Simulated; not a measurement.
Single-point calculation of GdTl₃ (part 2 of 2)

Continued. System: GdTl₃ (Pm-3m, 4 atoms in the cell). Method: DFT, r2SCAN, plane waves, PAW, Ueff = 3 eV on Gd f, spin-polarised; cutoff 500 eV, 6×6×6 k-mesh, Fermi–Dirac smearing of 0.05 eV, collinear spins. The structure derives from an entry of the Crystallography Open Database. It belongs to a series of runs on one base structure; here: U = 3 eV on Gd f, orbitals not orthogonalised, PAW files.

Geometry of the input (Å; fractional positions):
```
4.6900  0.0000  0.0000
0.0000  4.6900  0.0000
0.0000  0.0000  4.6900
Gd 0.0000  0.0000  0.0000
Tl 0.0000  0.5000  0.5000
Tl 0.5000  0.0000  0.5000
Tl 0.5000  0.5000  0.0000
```

File occupations.tsv
```
# site	symbol	l	channel	k	occupation	cluster	real_ylm_label	real_ylm_weight	cubic_label	cubic_weight	pseudocubic_irrep	site_irrep	w_site_irrep	cell_site_irrep	w_cell_site_irrep
# site_irrep/w_site_irrep = the cluster's dominant irrep under the shell's site group (Mulliken, in the setting of the per-shell frame z, x; double-valued rows on a spinor block under rep=spin_orbital) and its weight, the cluster's purity; - without a site group
# cell_site_irrep/w_cell_site_irrep = the same under the site's group on the run's cell, the crystal's operations that keep its lattice, with its own per-shell comment where it differs; - as there, and where that group is no smaller or either group is refused
# per-shell comment: orbit = the lowest-index site symmetry-equivalent to the shell's (equal orbit: frames transported one onto the other, site_irrep comparable row by row); site group = Schoenflies (Hermann-Mauguin) with its order |G| and the Cartesian reference frame z, x its Mulliken setting refers to; rep = the representation it acts by
# run-wide comments: labels = the matrices that occupation, Tr n and the labels are of; stabiliser = how many of the operations of the cell's group, counted once without and once with time reversal, leave the matrices, ahead of any post-hoc average, as they are within tolerance, on spinors without spin-orbit coupling up to a turn of all spins (closed: these form a group); max_defect = the most by which one of these changes a shell's matrix (Frobenius norm, both spins together: an unpolarised matrix counts once for each spin)
# basis = run DFT+U table (atomic)
# labels = run-group-symmetrised matrices
# epsilon = 3.472537e-4 provisional = false under_converged = false
# stabiliser = 48/96 closed max_defect = 4.713611e-15 tolerance = 7.366364e-5
# site 0 Gd l=3_4F: orbit=0, site group Oh (m-3m), |G|=48, z=[0.000000, 0.000000, 1.000000], x=[1.000000, 0.000000, 0.000000], rep=spin
0	Gd	3_4F	up	0	0.998783	0	z3	0.1429	x3	0.1429	T1u	T1u	0.4286	-	-
0	Gd	3_4F	up	1	0.998783	0	z3	0.1429	x3	0.1429	T1u	T1u	0.4286	-	-
0	Gd	3_4F	up	2	0.998783	0	z3	0.1429	x3	0.1429	T1u	T1u	0.4286	-	-
0	Gd	3_4F	up	3	0.998832	0	z3	0.1429	x3	0.1429	T1u	T1u	0.4286	-	-
0	Gd	3_4F	up	4	0.998832	0	z3	0.1429	x3	0.1429	T1u	T1u	0.4286	-	-
0	Gd	3_4F	up	5	0.998832	0	z3	0.1429	x3	0.1429	T1u	T1u	0.4286	-	-
0	Gd	3_4F	up	6	0.998907	0	z3	0.1429	x3	0.1429	T1u	T1u	0.4286	-	-
# Tr n = 6.991753
0	Gd	3_4F	dn	0	0.003609	0	z3	0.2500	x3	0.2500	T1u	T1u	0.7500	-	-
0	Gd	3_4F	dn	1	0.003609	0	z3	0.2500	x3	0.2500	T1u	T1u	0.7500	-	-
0	Gd	3_4F	dn	2	0.003609	0	z3	0.2500	x3	0.2500	T1u	T1u	0.7500	-	-
0	Gd	3_4F	dn	3	0.003799	0	z3	0.2500	x3	0.2500	T1u	T1u	0.7500	-	-
0	Gd	3_4F	dn	4	0.005962	1	z(x2-y2)	0.3333	x(z2-y2)	0.3333	T2u	T2u	1.0000	-	-
0	Gd	3_4F	dn	5	0.005962	1	z(x2-y2)	0.3333	x(z2-y2)	0.3333	T2u	T2u	1.0000	-	-
0	Gd	3_4F	dn	6	0.005962	1	z(x2-y2)	0.3333	x(z2-y2)	0.3333	T2u	T2u	1.0000	-	-
# Tr n = 0.032513
```

File populations.tsv
```
# site	symbol	l	j	q_up	q_dn
# orbitals = lowdin
# n_electrons = 57.000000
# spilling = 0.001377
0	Gd	0_5S	-	0.966523	0.971725
0	Gd	0_6S	-	0.170716	0.145116
0	Gd	1_5P	-	2.984947	2.980735
0	Gd	2_5D	-	1.418648	1.041471
0	Gd	3_4F	-	6.989914	0.022337
1	Tl	0_6S	-	0.656052	0.670438
1	Tl	1_6P	-	0.891496	0.914189
1	Tl	2_5D	-	4.972674	4.971615
2	Tl	0_6S	-	0.656052	0.670438
2	Tl	1_6P	-	0.891496	0.914189
2	Tl	2_5D	-	4.972674	4.971615
3	Tl	0_6S	-	0.656052	0.670438
3	Tl	1_6P	-	0.891496	0.914189
3	Tl	2_5D	-	4.972674	4.971615
```

File rho_z.tsv
```
# z_ang	rho[e/angstrom^3]	rho_spin[e/angstrom^3]
# format = dft-planar-average/11
# lattice	4.690000000	0.000000000	0.000000000
# lattice	0.000000000	4.690000000	0.000000000
# lattice	0.000000000	0.000000000	4.690000000
# sites	4
# site	64	0.000000000	0.000000000	0.000000000
# site	81	0.000000000	2.345000000	2.345000000
# site	81	2.345000000	0.000000000	2.345000000
# site	81	2.345000000	2.345000000	0.000000000
0.000000	1.192166e0	4.261216e-1
0.130278	1.139578e0	3.898562e-1
0.260556	9.964332e-1	2.976364e-1
0.390833	8.004723e-1	1.883966e-1
0.521111	5.977187e-1	9.893854e-2
0.651389	4.257561e-1	4.465684e-2
0.781667	3.024246e-1	1.946773e-2
0.911944	2.262558e-1	9.704555e-3
1.042222	1.869973e-1	5.702019e-3
1.172500	1.758527e-1	3.580325e-3
1.302778	1.887605e-1	2.214912e-3
1.433056	2.256466e-1	1.197061e-3
1.563333	2.904895e-1	3.702691e-4
1.693611	3.882943e-1	-2.921330e-4
1.823889	5.175522e-1	-7.940233e-4
1.954167	6.663689e-1	-1.142353e-3
2.084444	8.127609e-1	-1.342750e-3
2.214722	9.245511e-1	-1.421198e-3
2.345000	9.671107e-1	-1.435964e-3
2.475278	9.245511e-1	-1.421198e-3
2.605556	8.127609e-1	-1.342750e-3
2.735833	6.663689e-1	-1.142353e-3
2.866111	5.175522e-1	-7.940233e-4
2.996389	3.882943e-1	-2.921330e-4
3.126667	2.904895e-1	3.702691e-4
3.256944	2.256466e-1	1.197061e-3
3.387222	1.887605e-1	2.214912e-3
3.517500	1.758527e-1	3.580325e-3
3.647778	1.869973e-1	5.702019e-3
3.778056	2.262558e-1	9.704555e-3
3.908333	3.024246e-1	1.946773e-2
4.038611	4.257561e-1	4.465684e-2
4.168889	5.977187e-1	9.893854e-2
4.299167	8.004723e-1	1.883966e-1
4.429444	9.964332e-1	2.976364e-1
4.559722	1.139578e0	3.898562e-1
```

File v_z.tsv
```
# z_ang	v_es[eV]	v_tot_up[eV]	v_tot_dn[eV]
# format = dft-planar-average/11
# xc	r2scan
# density_cutoff_ev	2000
# datasets	Gd=:simpson_from_first_knot:soft:shift=0	Tl=:simpson_from_first_knot:soft:shift=0
# lattice	4.690000000	0.000000000	0.000000000
# lattice	0.000000000	4.690000000	0.000000000
# lattice	0.000000000	0.000000000	4.690000000
# sites	4
# site	64	0.000000000	0.000000000	0.000000000
# site	81	0.000000000	2.345000000	2.345000000
# site	81	2.345000000	0.000000000	2.345000000
# site	81	2.345000000	2.345000000	0.000000000
0.000000	6.922974e-1	-1.320010e1	-1.293871e1
0.130278	9.396096e-1	-1.285607e1	-1.258986e1
0.260556	1.677981e0	-1.179797e1	-1.151999e1
0.390833	2.892572e0	-1.002931e1	-9.734895e0
0.521111	4.550475e0	-7.606902e0	-7.333091e0
0.651389	6.554217e0	-4.783631e0	-4.526859e0
0.781667	8.662127e0	-1.910465e0	-1.680413e0
0.911944	1.047271e1	5.562679e-1	7.557010e-1
1.042222	1.163797e1	2.148390e0	2.354634e0
1.172500	1.210636e1	2.744859e0	2.900259e0
1.302778	1.197120e1	2.449692e0	2.536521e0
1.433056	1.111244e1	1.195844e0	1.247797e0
1.563333	9.470907e0	-1.017044e0	-1.009546e0
1.693611	7.420351e0	-3.797631e0	-3.845785e0
1.823889	5.465152e0	-6.615929e0	-6.673871e0
1.954167	3.915096e0	-8.928704e0	-8.994718e0
2.084444	2.858901e0	-1.053433e1	-1.061608e1
2.214722	2.268706e0	-1.148078e1	-1.156019e1
2.345000	2.081803e0	-1.178968e1	-1.187531e1
2.475278	2.268706e0	-1.148078e1	-1.156019e1
2.605556	2.858901e0	-1.053433e1	-1.061608e1
2.735833	3.915096e0	-8.928704e0	-8.994718e0
2.866111	5.465152e0	-6.615929e0	-6.673871e0
2.996389	7.420351e0	-3.797631e0	-3.845785e0
3.126667	9.470907e0	-1.017044e0	-1.009546e0
3.256944	1.111244e1	1.195844e0	1.247797e0
3.387222	1.197120e1	2.449692e0	2.536521e0
3.517500	1.210636e1	2.744859e0	2.900259e0
3.647778	1.163797e1	2.148390e0	2.354634e0
3.778056	1.047271e1	5.562679e-1	7.557010e-1
3.908333	8.662127e0	-1.910465e0	-1.680413e0
4.038611	6.554217e0	-4.783631e0	-4.526859e0
4.168889	4.550475e0	-7.606902e0	-7.333091e0
4.299167	2.892572e0	-1.002931e1	-9.734895e0
4.429444	1.677981e0	-1.179797e1	-1.151999e1
4.559722	9.396096e-1	-1.285607e1	-1.258986e1
```

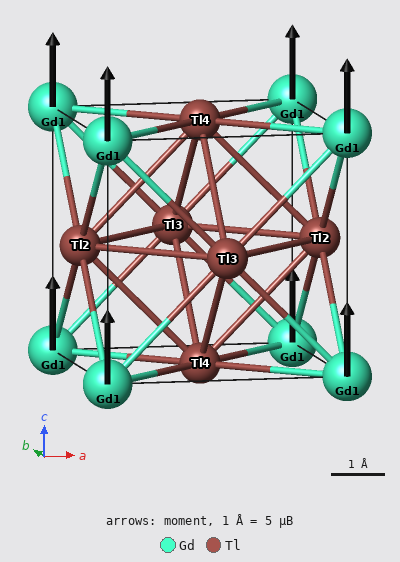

Magnetic moments of the sites as black arrows (ball-and-stick view of the cell of the calculation, seen slightly off an axis; atoms are numbered from 1 in the order of the input); small moments hardly show. The run is collinear, so the axis drawn is arbitrary. Site moments: Gd1 (7.21 μB). They are counted near the atoms and needn't add up to the moment of the cell.

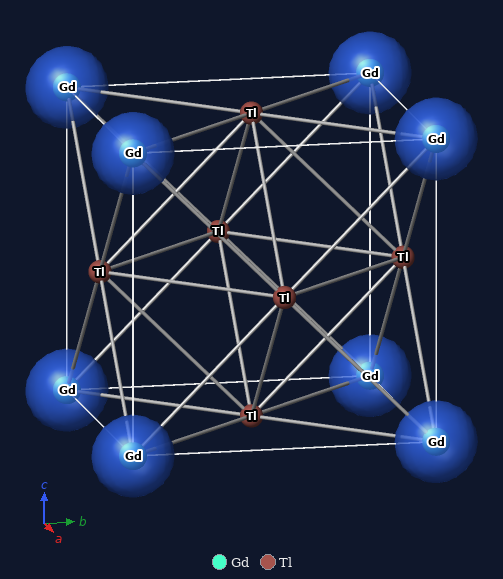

Isosurface of the magnetisation density (up minus down) at +2 e/Å³ (blue), seen slightly off an axis. Sticks mark near contacts. The outline is the cell set on symmetry axes. The cell of the calculation (4 atoms) carries 7.3 μB net. Core electrons are frozen (PAW), so the fields are smoothed inside the atomic spheres.

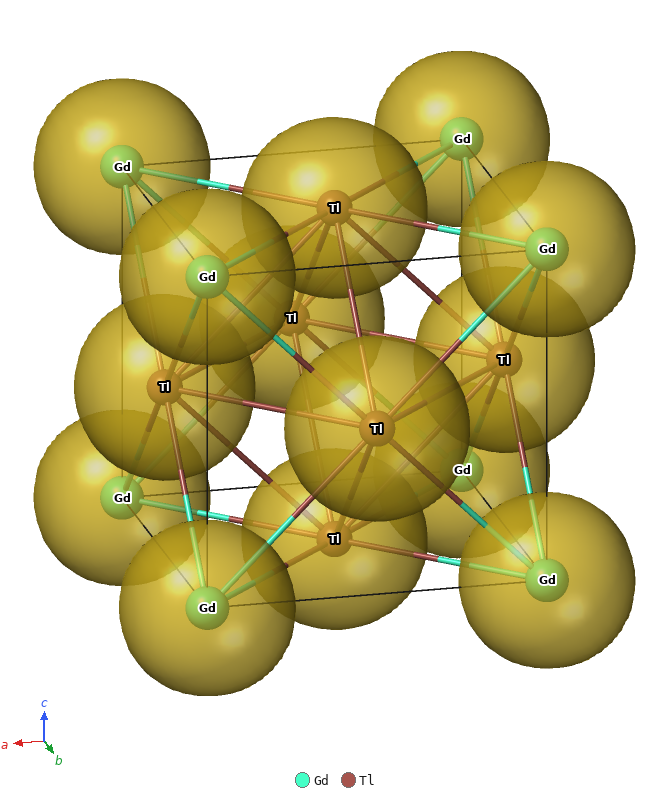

Isosurface of the valence pseudo-density at 0.3 e/Å³ (yellow), seen at an oblique angle. Sticks mark near contacts. The outline is the cell set on symmetry axes. At this value the density breaks into separate islands; it holds about 80 % of the electrons treated as valence (semicore included). It is pinched off along the Gd–Tl (3.32 Å) and Tl–Tl (3.32 Å) contacts. On the grid the lowest density along these lines, outside the cores, is 0.14 e/Å³ (Gd–Tl, 3.32 Å) and 0.15 e/Å³ (Tl–Tl, 3.32 Å).

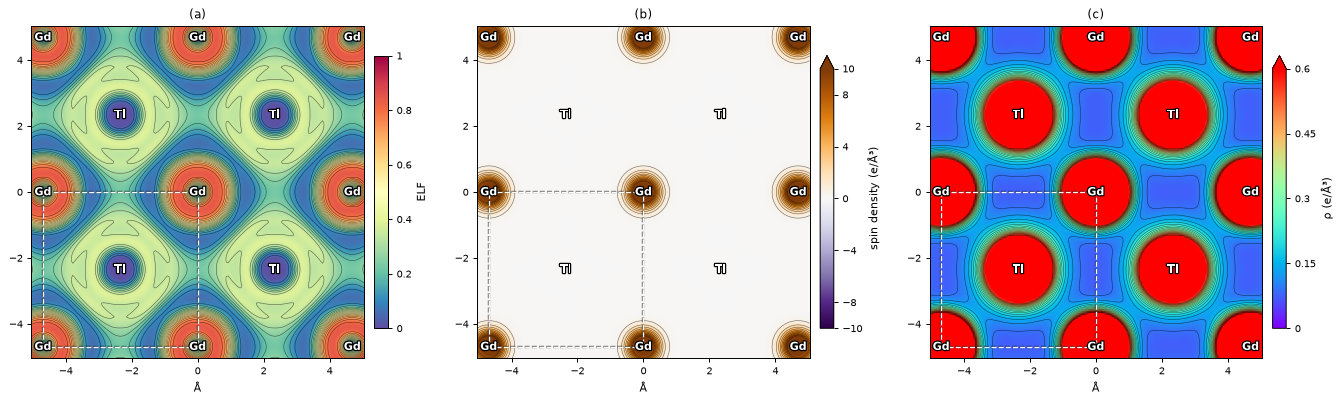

(a) electron localisation function; (b) magnetisation density (up minus down); (c) valence charge density (pseudo) on the (100) plane of the conventional cell. The plane passes through Gd and Tl nuclei. Gd–Tl (3.32 Å): ρ at the midpoint is about 0.14 e/Å³; the ELF is about 0.20 at the midpoint and 0.10 at its lowest between the atoms (no shared electron pair). Away from the nuclei the density in this plane falls to 0.07 e/Å³ at its lowest. The strong features right at Gd lie inside the PAW spheres (semicore, d or f shells) and say nothing about bonding. The cell of the calculation (4 atoms) carries 7.3 μB net.

Summary

```csv
quantity,value
outcome,converged
space group (tolerance 0.01 Å),Pm-3m (221)
electrons treated,57
free energy,−43723.1502 eV
Fermi energy,13.062 eV
net moment of the cell,7.27 μB
integrated absolute moment,7.45 μB
pressure,2.34 GPa
largest force (length of the vector),under 0.001 eV/Å
hardware,"2 threads of Arm Neoverse V1, 24 GiB of memory available, shared host"
wall time,26 s (CPU time 51 s)
peak memory,0.77 GiB
```

Remarks

Settings chosen away from the usual ones: U = 3 eV on Gd f, orbitals not orthogonalised, PAW files. Warnings of the run: the state was not tested for a lower one. DFT+U on an f shell has many self-consistent states, and spin–orbit coupling is left out here.
